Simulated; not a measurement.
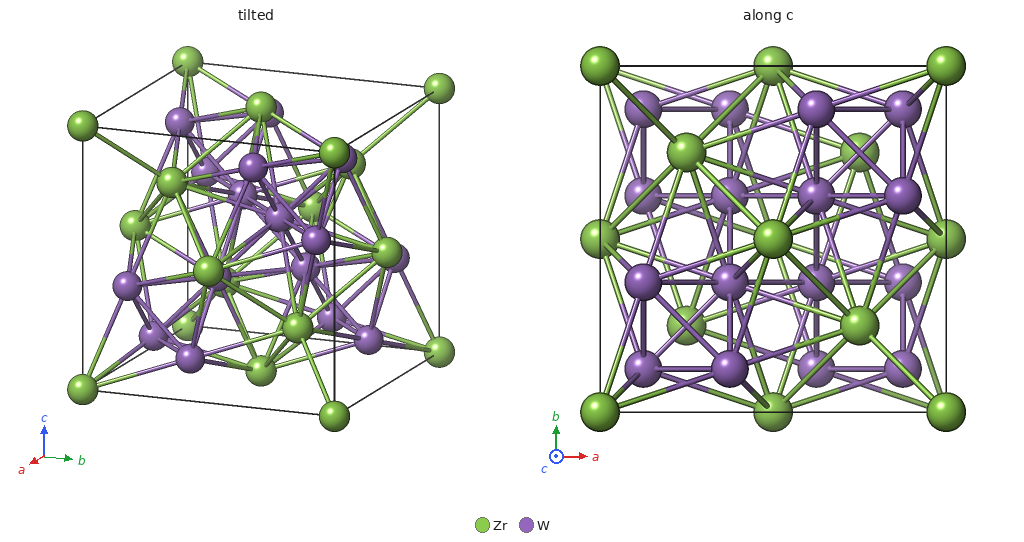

Ball-and-stick representation of a periodic structure, projected slightly off an axis and along the c axis. The conventional unit cell is outlined; an atom on or near a face, edge or corner is repeated at each equivalent position. Cell: a = 7.65 Å, b = 7.65 Å, c = 7.65 Å, α = 90.00°, β = 90.00°, γ = 90.00°.

The structure comes from a structure as deposited in the Crystallography Open Database. Earlier steps of the study may have refined or changed the cell and positions. The program was used for an electronic-structure calculation on it.

Question: What is this?

Answer: The compound is ZrW₂. It belongs to space group Fd-3m (No. 227) and has a face-centred cubic lattice. The arrangement is known as cubic Laves phase (C15, MgCu₂ type). The cell has 24 atoms, namely 8 Zr, 16 W. The coordination shell of Zr holds twelve W and four Zr (about 3.2 Å to W, 3.3 Å to Zr). Each W atom is coordinated by six Zr and six W (about 3.2 Å to Zr, 2.7 Å to W). The bonds build a three-dimensional framework.

The calculation used an electronic-structure code, DFT PBE, scalar-relativistic, plane waves, PAW, with a kinetic-energy cutoff of 420 eV, k-points about 0.18 Å⁻¹ apart, Gaussian smearing of 0.1 eV, no spin polarisation.

Question: Classify it as metallic or gapped, with the value.

Answer: No gap: in this calculation bands cross the Fermi level.

Question: How charged are the atoms, by the Bader scheme?

Answer: Zr +1.39 e; W -0.70 e.

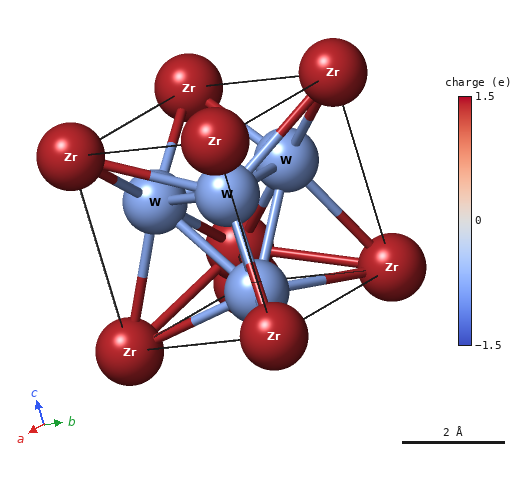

The atoms coloured by those charges. The run's cell of 6 atoms is drawn, so axes and origin can differ from the first picture.

Question: Does the calculation find this structure at rest?

Answer: Yes. All forces vanish to within 0.01 eV/Å. The pressure is 0.0 GPa, close to zero.

Time and hardware: the PBE single point behind this (6 atoms in its input) took 82 s of wall time on one thread of Arm Neoverse V1. Launch command: `dft run input.yaml --threads 1 --pin off --max-ram 2560MiB --backend cpu --events-out ev --progress --plain --runs-dir out`. The host was shared, and the program was a development build.
